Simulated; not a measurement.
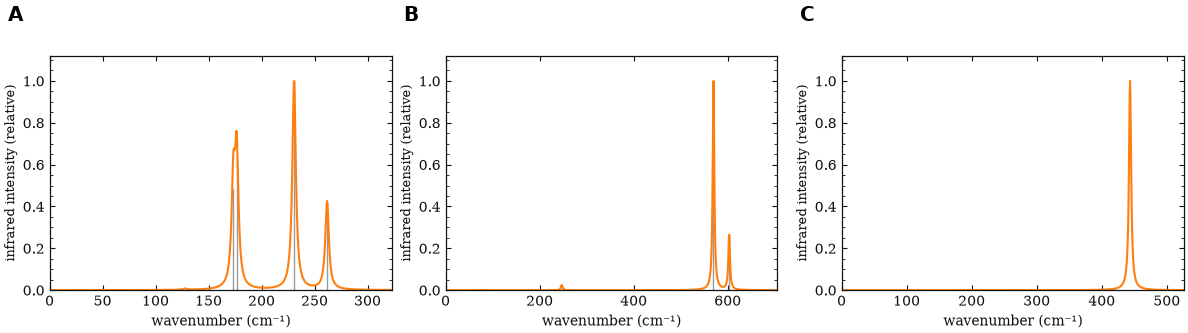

Each panel shows the infrared spectrum of the zone-centre phonons for one of these solids: AgRhO₂, R-3m (No. 166), 12.5 Å³/atom; Cd₂SeS, P3m1 (No. 156), 26.4 Å³/atom; Li₂O, Fm-3m (No. 225), 8.0 Å³/atom.

How it was computed, with an electronic-structure code: perturbation theory at the zone centre of a relaxed insulator, optical modes (intensities summed over a level), dielectric tensors and Born charges, a negative frequency is imaginary, spin-unpolarised plane waves. Level: PBEsol.

Q: Match the panels to the solids.

A: A is Cd₂SeS (strongest line at 230.7, highest clear line at 261.8 cm⁻¹); B is AgRhO₂ (strongest line at 569.7, highest clear line at 603.0 cm⁻¹); C is Li₂O (strongest line at 443.5, highest clear line at 443.5 cm⁻¹).

For AgRhO₂, limits of the calculation: response not fully shown to be converged on the k mesh.

For Cd₂SeS, limits of the calculation: response not fully shown to be converged on the k mesh.

Cost: 3 timed runs behind this (PBEsol phonon) needed 2.9 s to 5.6 min of wall time each, on 2 to 4 threads of Arm Neoverse V1. The hosts were shared with other jobs. The program was a development build.
